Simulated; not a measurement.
# C₂₄Cl: single-point calculation (part 4 of 4)

Continued. System: C₂₄Cl (slab, 25 atoms in the cell). Method: DFT PBE+D3(BJ), scalar-relativistic, plane waves, PAW, PAW set soft_1, spin-polarised; cutoff 420 eV, 6×4×1 k-mesh, Gaussian smearing of 0.05 eV, collinear spins. The structure derives from an entry of the Crystallography Open Database.

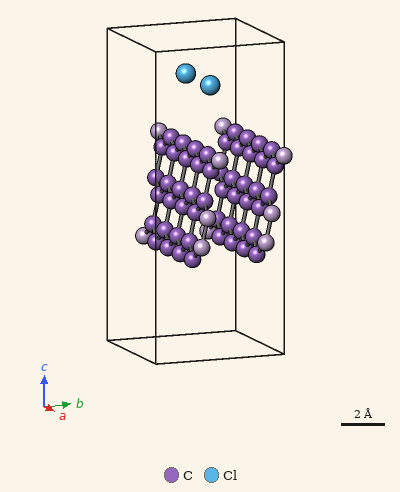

Fig. 1: The input geometry (ball-and-stick view of the 2 × 1 repeat of the cell, with the vacuum cut short, seen slightly off an axis; neighbours outside the cell are drawn fainter). An atom can appear more than once, as a periodic image.

Output, continued
```
  k-point 1 ↑: bands = ["-21.6024", "-21.4022", "-19.9580", "-19.7846", "-17.6348", "-17.5216", "-17.4205", "-17.4123", "-17.2463", "-17.1665", "-15.7735", "-15.6591", "-15.5967", "-15.4197", "-15.2848", "-13.8736", "-13.7913", "-13.7692", "-13.6745", "-13.1963", "-13.1167", "-10.1549", "-10.1244", "-10.1164", "-9.7943", "-9.6890", "-9.1247", "-9.0701", "-8.8475", "-8.7880", "-8.6773", "-8.3677", "-7.7122", "-7.6495", "-7.2972", "-6.3326", "-6.2846", "-6.2443", "-5.4916", "-5.3308", "-5.2959", "-5.1832", "-4.6313", "-4.6008", "-4.4541", "-4.2703", "-4.0099", "-3.8258", "-2.9797", "-2.8887", "-2.8677", "-2.3612", "-2.1266", "-2.0711", "-1.8180", "-1.5334", "-1.5147", "-1.1582", "-0.4717", "-0.4572", "0.0178", "0.1009", "0.7370", "1.3167", "2.7337", "3.2335", "3.7015", "4.1577", "4.3636", "4.5018", "4.6501", "4.9979", "5.0842", "5.2717", "5.6042", "5.8292", "6.0383"]
  k-point 2 ↑: bands = ["-21.5300", "-21.4792", "-19.9065", "-19.8385", "-17.5905", "-17.5652", "-17.4376", "-17.4301", "-17.2260", "-17.1504", "-15.7924", "-15.6381", "-15.6070", "-15.4068", "-15.2847", "-13.8865", "-13.8018", "-13.7571", "-13.6633", "-13.1809", "-13.1305", "-10.1551", "-10.1170", "-9.7949", "-9.6894", "-9.5667", "-9.5176", "-9.1031", "-9.0741", "-8.7856", "-8.6800", "-7.9171", "-7.8183", "-7.7096", "-7.6522", "-6.3309", "-6.2863", "-5.9215", "-5.8161", "-5.4354", "-5.4111", "-5.1927", "-4.5655", "-4.5512", "-4.4321", "-4.2885", "-4.0063", "-3.8264", "-2.9851", "-2.8684", "-2.8546", "-2.3642", "-2.1061", "-2.0267", "-1.8186", "-1.4963", "-1.4812", "-1.1830", "-0.4309", "-0.4214", "0.0757", "0.1685", "0.9929", "1.1437", "3.1307", "3.3578", "4.2181", "4.3036", "4.6469", "4.6713", "4.9669", "4.9929", "5.1060", "5.1313", "5.2136", "5.2331", "5.8260"]
  k-point 13 ↓: bands = ["-20.5742", "-20.5105", "-20.3509", "-20.3247", "-19.0783", "-18.8982", "-18.8244", "-18.7558", "-16.8362", "-16.6080", "-16.5339", "-16.5013", "-14.7133", "-13.0761", "-12.8703", "-12.8476", "-12.8361", "-11.7547", "-11.6897", "-11.6717", "-11.6575", "-11.1820", "-11.0877", "-11.0414", "-11.0265", "-9.5578", "-9.5360", "-9.3607", "-9.3566", "-8.9479", "-8.8592", "-8.8155", "-8.7823", "-8.7652", "-8.7605", "-7.6411", "-7.6164", "-7.2219", "-7.0779", "-6.1826", "-6.1277", "-5.0830", "-4.9012", "-4.8007", "-4.2852", "-4.1989", "-4.1798", "-4.0479", "-4.0398", "-2.8107", "-2.7439", "-2.4777", "-2.4024", "-1.9605", "-1.9323", "-1.6892", "-0.2385", "0.0348", "0.1645", "0.2065", "2.3602", "2.5859", "2.7768", "2.8863", "4.1519", "4.3074", "4.5148", "4.5420", "4.5559", "4.6601", "4.8549", "4.8870", "5.4014", "5.6207", "5.6934", "5.7162", "5.8546"]
--- Löwdin populations: 25 sites ---
  site symbol       q [e]    m [muB]
     0      C      3.9206     1.1926
     1      C      3.8531    -1.0250
     2      C      3.9198     1.1946
     3      C      3.9770     0.5908
     4      C      3.9916    -0.1316
     5      C      3.9907     0.0196
     6      C      3.9909    -0.1288
     7      C      3.9912     0.0229
     8      C      3.9726     0.1488
     9      C      3.9647    -0.0278
    10      C      3.9726     0.1501
    11      C      3.9637     0.0016
    12      C      3.9582    -0.1769
    13      C      3.9480    -0.0109
    14      C      3.9583    -0.1796
    15      C      3.9541    -0.0474
    16      C      3.9857     0.1404
    17      C      3.9907     0.0309
    18      C      3.9877     0.1392
    19      C      3.9895     0.0269
    20      C      3.8729    -1.0165
    21      C      3.8642     0.7353
    22      C      3.8664    -1.1461
    23      C      3.8497    -1.0341
    24     Cl      7.2189     0.5386
  spilling = 0.010166 (of n_electrons = 103.000000)
```

File populations.tsv
```
# site	symbol	l	j	q_up	q_dn
# orbitals = lowdin
# n_electrons = 103.000000
# spilling = 0.010166
0	C	0_2S	-	0.636585	0.441429
0	C	1_2P	-	1.920044	0.922590
1	C	0_2S	-	0.464930	0.638586
1	C	1_2P	-	0.949137	1.800472
2	C	0_2S	-	0.636630	0.441176
2	C	1_2P	-	1.920589	0.921438
3	C	0_2S	-	0.626518	0.508132
3	C	1_2P	-	1.657388	1.184939
4	C	0_2S	-	0.445481	0.459390
4	C	1_2P	-	1.484494	1.602224
5	C	0_2S	-	0.453293	0.451367
5	C	1_2P	-	1.551852	1.534215
6	C	0_2S	-	0.445685	0.459216
6	C	1_2P	-	1.485337	1.600623
7	C	0_2S	-	0.453961	0.450967
7	C	1_2P	-	1.553104	1.533158
8	C	0_2S	-	0.458624	0.442174
8	C	1_2P	-	1.602080	1.469704
9	C	0_2S	-	0.449333	0.452414
9	C	1_2P	-	1.519131	1.543808
10	C	0_2S	-	0.458619	0.441996
10	C	1_2P	-	1.602751	1.469255
11	C	0_2S	-	0.451475	0.452185
11	C	1_2P	-	1.531211	1.528871
12	C	0_2S	-	0.448676	0.469907
12	C	1_2P	-	1.441943	1.597630
13	C	0_2S	-	0.459947	0.461009
13	C	1_2P	-	1.508635	1.518439
14	C	0_2S	-	0.448441	0.470425
14	C	1_2P	-	1.440922	1.598542
15	C	0_2S	-	0.457968	0.460217
15	C	1_2P	-	1.495374	1.540506
16	C	0_2S	-	0.454805	0.438986
16	C	1_2P	-	1.608228	1.483686
17	C	0_2S	-	0.448408	0.445765
17	C	1_2P	-	1.562398	1.534111
18	C	0_2S	-	0.454697	0.439078
18	C	1_2P	-	1.608764	1.485169
19	C	0_2S	-	0.447890	0.445771
19	C	1_2P	-	1.560339	1.535519
20	C	0_2S	-	0.439087	0.587356
20	C	1_2P	-	0.989142	1.857324
21	C	0_2S	-	0.589664	0.464466
21	C	1_2P	-	1.710071	1.099977
22	C	0_2S	-	0.429109	0.598161
22	C	1_2P	-	0.931031	1.908108
23	C	0_2S	-	0.452365	0.597140
23	C	1_2P	-	0.955437	1.844778
24	Cl	0_3S	-	0.997293	0.999276
24	Cl	1_3P	-	2.881447	2.340864
```

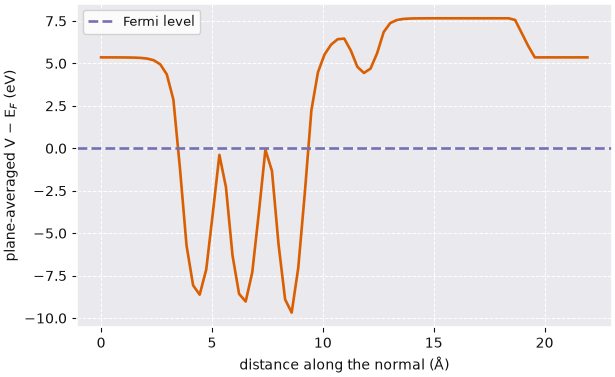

Fig. 2: Plane average of the electrostatic potential energy of an electron across the cell, from the Fermi level. The vacuum level lies 7.66 eV above the Fermi level on the upper side and 5.35 eV on the lower.

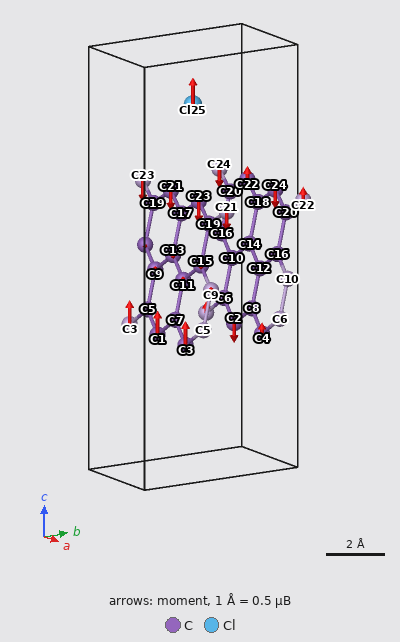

Fig. 3: Magnetic moments of the sites as red arrows (ball-and-stick view of the cell of the calculation, with the vacuum cut short, seen slightly off an axis; neighbours outside the cell are drawn fainter; atoms are numbered from 1 in the order of the input); small moments hardly show. The run is collinear, so the axis drawn is arbitrary. Site moments: Cl25 (0.48 μB); C1, C3 (0.42 μB); C23 (−0.39 μB); C2, C21 (−0.35 μB); C24 (−0.34 μB); C22 (0.24 μB); C4 (0.20 μB), among others. They are counted near the atoms and needn't add up to the moment of the cell.

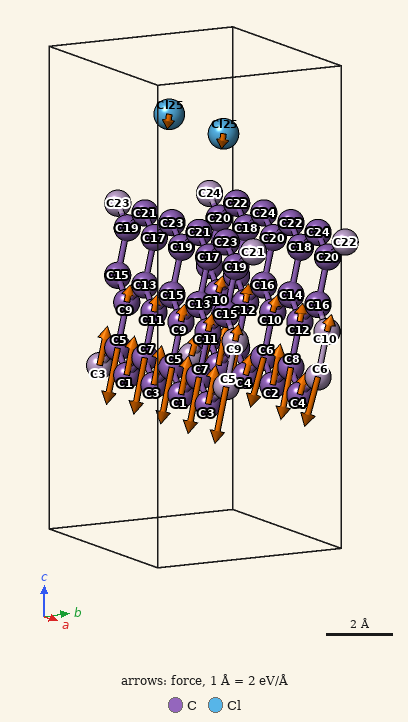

Fig. 4: Forces on the atoms as orange arrows (ball-and-stick view of the 2 × 1 repeat of the cell, with the vacuum cut short, seen slightly off an axis; neighbours outside the cell are drawn fainter; atoms are numbered from 1 in the order of the input); the smallest are left out. The largest act on C5 (3.61 eV/Å); C7 (3.60 eV/Å); C8 (3.32 eV/Å); C6 (3.24 eV/Å), among others. The geometry is not a stationary point of this energy.

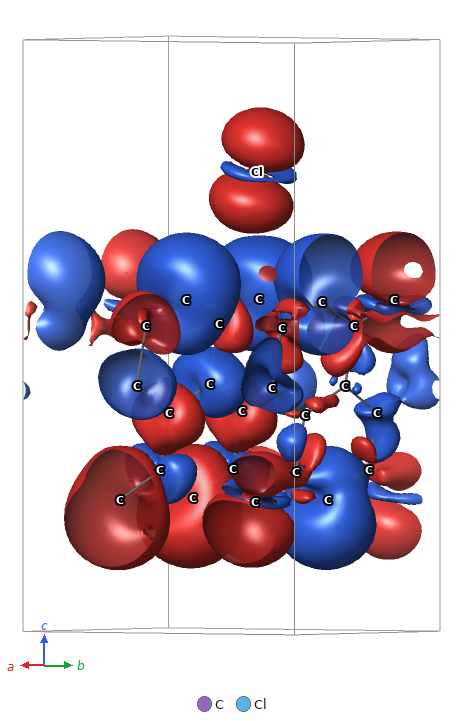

Fig. 5: Isosurfaces of the magnetisation density (up minus down) at +0.015 (red) and −0.015 e/Å³ (blue), seen at an oblique angle. Sticks mark near contacts. The largest spin moments sit on C: +0.4 μB (×2) and −0.4 μB (×4); Cl: +0.5 μB in one cell of 25 atoms. The cell of the calculation (25 atoms) carries 0.0 μB net. In a PAW calculation such maps are meaningful between the atoms, not at the nuclei.

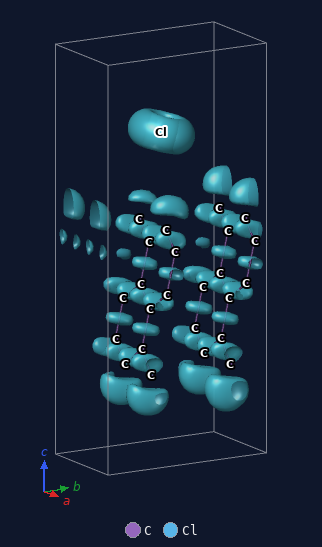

Fig. 6: Isosurface of the ELF at 0.85 (cyan), seen slightly off an axis. Only the valence region is drawn (cores and ρ < 0.01 e/Å³ removed). Sticks mark near contacts. Along the contacts the grid gives the following. C–C (1.38 Å): the ELF peaks at about 0.95 between the atoms, which marks a covalent bond.

A run of the PBE+D3(BJ) single point behind this (25 atoms in its input) took 2.7 min on 4 threads of Arm Neoverse V2, with a peak memory of 2.1 GiB. Launch command: `dft run input.yaml --threads 4 --pin off --max-ram 12288MiB --backend cpu --events-out ev --progress --plain --runs-dir out`. The host was shared, and the program was a development build.
